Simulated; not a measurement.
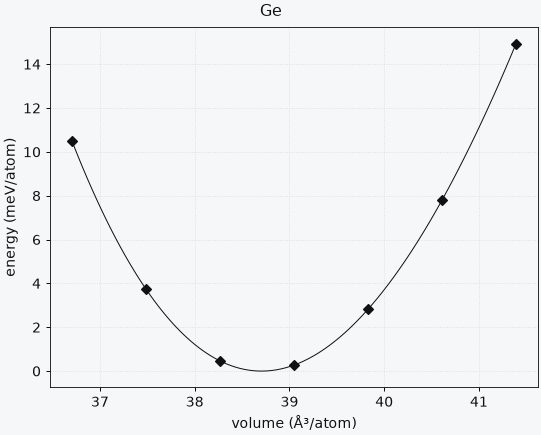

The figure shows the energy against volume for Ge, space group P6_3mc (No. 186).

Structure:
```cif
data_structure
_symmetry_space_group_name_H-M 'P 1'
_symmetry_Int_Tables_number 1
_cell_length_a 4.0504
_cell_length_b 4.0504
_cell_length_c 10.9934
_cell_angle_alpha 90.000
_cell_angle_beta 90.000
_cell_angle_gamma 120.000
_cell_volume 156.19
loop_
_atom_site_label
_atom_site_type_symbol
_atom_site_fract_x
_atom_site_fract_y
_atom_site_fract_z
_atom_site_occupancy
Ge1 Ge 0.66667 0.33333 0.41485 1
Ge2 Ge 0.33333 0.66667 0.91485 1
Ge3 Ge 0.00000 0.00000 0.47745 1
Ge4 Ge 0.00000 0.00000 0.97745 1
```

Calculation: plane-wave DFT, no spin polarisation; energies at scaled volumes of the given cell, shape and fractions fixed, counted from the fit's minimum, third-order Birch-Murnaghan fit. Level: PBE.

k mesh 8×8×3; occupations Fermi–Dirac; smearing width 0.05 eV; potentials built-in PAW; wave cutoff 420 eV; density cutoff 1680 eV.

From this curve and the settings, what does the calculation give for the pressure at the same points?

The pressure falls from 1.77 GPa at volume 36.70 Å³/atom to −1.67 GPa at 41.39 Å³/atom, and changes sign near 38.72 Å³/atom.

```csv
volume (Å³/atom),pressure (GPa)
36.70,1.77
37.49,1.01
38.27,0.34
39.05,-0.25
39.83,-0.78
40.61,-1.25
41.39,-1.67
```

Caveats: shape and atomic fractions are frozen while scaling, which makes layered, chain and framework solids too stiff.

Timing: the PBE equation of state behind this (4 atoms in its input) took 67 s (wall time) on 2 threads of Intel Xeon at 2.5 GHz (Skylake/Cascade Lake). The host was shared, so the time is rough. The program was a development build.
